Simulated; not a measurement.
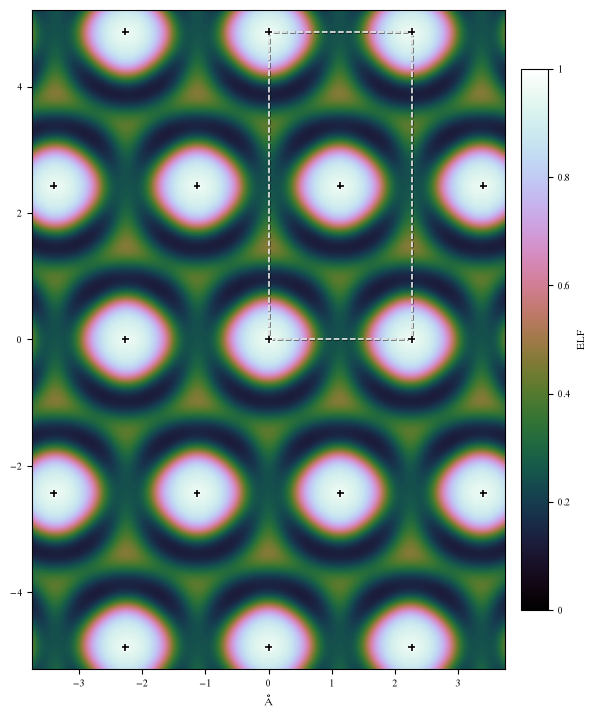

The electron localisation function on a plane through atoms (crosses mark nuclei in the plane).

All numbers below come from Kohn-Sham DFT of a periodic cell, PBEsol, built-in PAW.

Candidates:
A. P$_{2}$W, a = 3.16 Å, b = 11.16 Å, c = 4.97 Å, α = 90.00°, β = 90.00°, γ = 90.00°. Space group Cmc2₁; computed pressure about −2 GPa in this cell.
B. Si$_{2}$Mo, a = 3.20 Å, b = 3.20 Å, c = 7.86 Å, α = 90.00°, β = 90.00°, γ = 90.00°. Space group I4/mmm; not relaxed (largest force 0.3 eV/Å); computed pressure about −3 GPa in this cell.
C. Cr, a = 2.26 Å, b = 4.87 Å, c = 4.01 Å, α = 90.00°, β = 90.00°, γ = 90.00°. Space group Cmcm; a cell that goes back to a database of computed crystals (as listed there, or changed since), not necessarily the ambient phase; computed pressure about 9 GPa in this cell; the program warned that a starting moment wasn't kept; spin-polarised, but the moments vanished.

> Which candidate gave the map?

Candidate C: Cr on the (001) plane of the conventional cell, which holds Cr. Cr–Cr (2.26 Å): the ELF is about 0.25 at the midpoint: no shared electron pair shows on this line.

Wall times: PBEsol single point (2 atoms), 18 s on one thread; PBEsol band structure (2 runs, 3 to 6 atoms), 7 to 49 s each on 1 to 2 threads. They ran on Arm Neoverse V1 or Intel Xeon at 2.3 GHz. The times give a sense of scale, and aren't a controlled comparison. The hosts were shared, and the program was a development build.
